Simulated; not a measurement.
## A point defect in CdTe: an electron-density study

Supercell: a = 11.05 Å, b = 11.05 Å, c = 15.84 Å, α = 109.27°, β = 109.27°, γ = 93.10°.

The calculation used DFT PBE, scalar-relativistic, plane waves, PAW.

Core electrons are frozen (PAW), so the maps are meaningful between the atoms, not at the nuclei.

Part 1: The defect

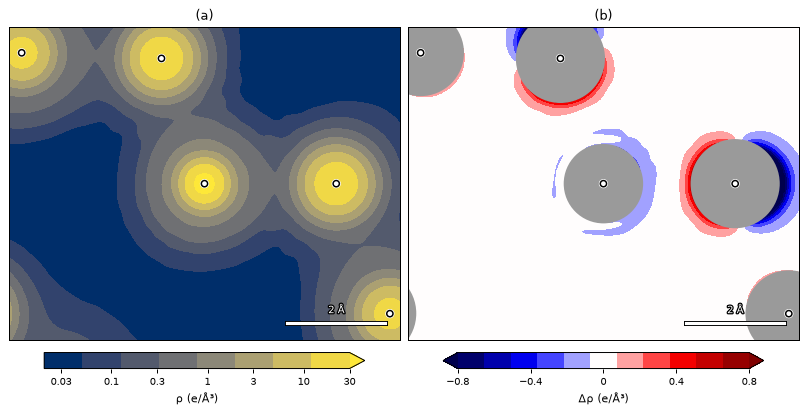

A point defect in CdTe, in a 48-site supercell (relaxed): (a) valence pseudo-density and (b) its difference from the perfect crystal, on a plane through the defect site (centre) and two of its neighbours; periodic copies of the defect may show near the edges. Circles mark nuclei; grey discs cover the cores in (b).

Host space group P6_3mc; k mesh 1×1×1 (Γ alone, too coarse to place levels well against the band edges), Gaussian smearing of 0.05 eV; spin-polarised. The host cell comes from a database of computed structures, not from a measurement. The defect started at one place with small seeded moments; other sites and spin states weren't tried.

Question: Which defect is it: Se on a tellurium site, interstitial Li or a tellurium vacancy?

Answer: Se on a tellurium site: the site holds an atom whose density differs from that of its host twins. Counted by group, the number of valence electrons is unchanged (the map also holds the semicore shells that the PAW files keep).

Part 2: States near the Fermi level

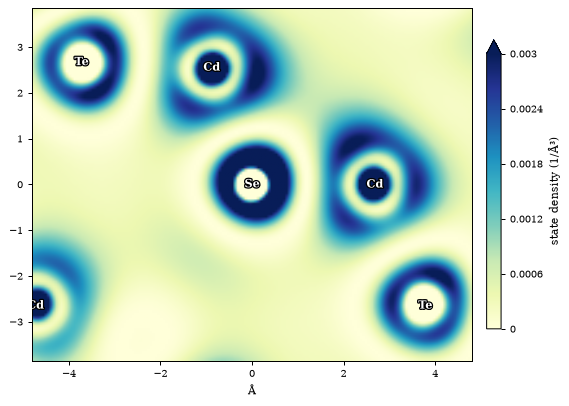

*Se on a tellurium site in CdTe (48-site supercell, relaxed). Density of the Kohn–Sham states between +0.29 and +0.35 eV from the Fermi level (set midway between the highest filled and lowest empty level), scaled to one electron: a map on a plane through the defect site (centre) and two of its neighbours; periodic copies of the defect may show near the edges.*

Question: Describe this state.

Answer: The summed density of these states is spread over much of the cell: about 15 % lies on the five atoms within 2.8 Å of the site, out of 48.
- Shares are sums over atomic cells sized by the Bader volumes.
- Projected on a minimal set of atomic orbitals, a measure other than the cells, its character is Cd 5s (70 %) and Te 5s (25 %).
- The window holds 2 spin-orbitals, empty.
- The perfect supercell's gap on this k mesh is 0.7 eV (semilocal functionals narrow gaps, and a coarse mesh can miss the band edges).

Part 3: Changing the charge

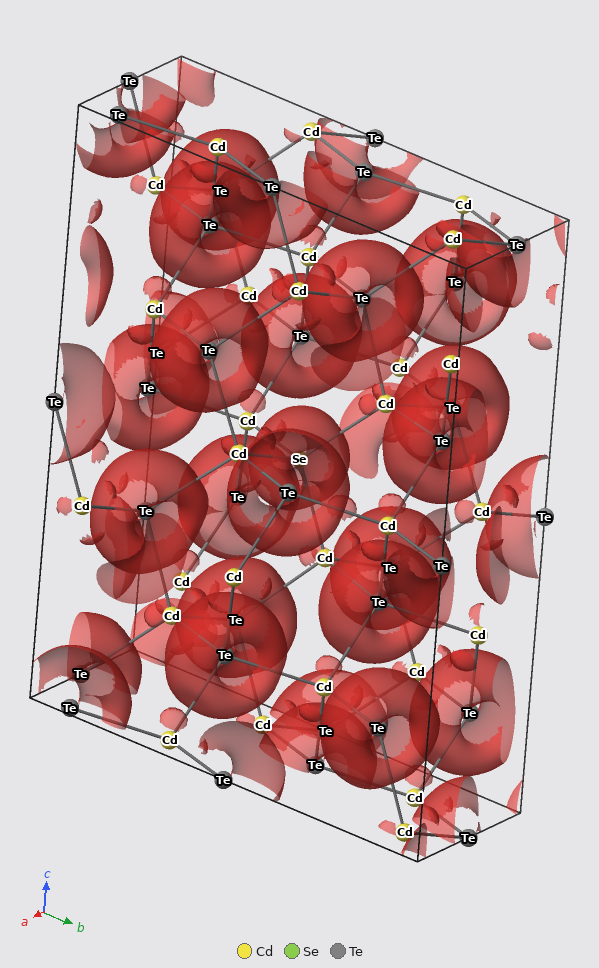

Se on a tellurium site in CdTe (48-site supercell, charge +1 at the neutral defect's positions). Change of density from the neutral defect, for each electron removed, positive where density is lost: red surfaces at +0.001, none at −0.001 1/Å³, in the supercell (defect at the centre) seen slightly off an axis (the regions close to the nuclei are left out). Cores are masked to 0.9 Å (Cd), 0.8 Å (Se) and 0.9 Å (Te).

Host space group P6_3mc; k mesh 1×1×1 (Γ alone, too coarse to place levels well against the band edges), Gaussian smearing of 0.05 eV; spin-polarised; the charge is compensated by a uniform background, with no correction for the cell's size. The host cell comes from a database of computed structures, not from a measurement. The defect started at one place with small seeded moments; other sites and spin states weren't tried.

Question: Does the defect hold the charge?

Answer: The map is the change of the whole density, so it holds the host's screening as well as the carrier: under 10 % of it stands above the even share that like atoms far from the site hold, and under 10 % lies on the five atoms within 2.8 Å of the site, out of 48. Shares are sums over atomic cells sized by the Bader volumes. Neither charge state keeps a moment in this calculation; in the one with an odd electron count both spins share partly filled bands, which isn't shown to be the ground state. The charged cell has no gap at its Fermi level and the moment changes by less than the charge: the charge is exchanged largely with partly filled bands or levels, so in this small cell it isn't a clean charge state of the defect, whatever the isolated defect does.

Run times: 2.5 min (neutral defect), 22 s (perfect supercell), 91 s (state densities) and 2.7 min (charged defect), on 8 threads of Arm Neoverse N1, with other jobs on the host.
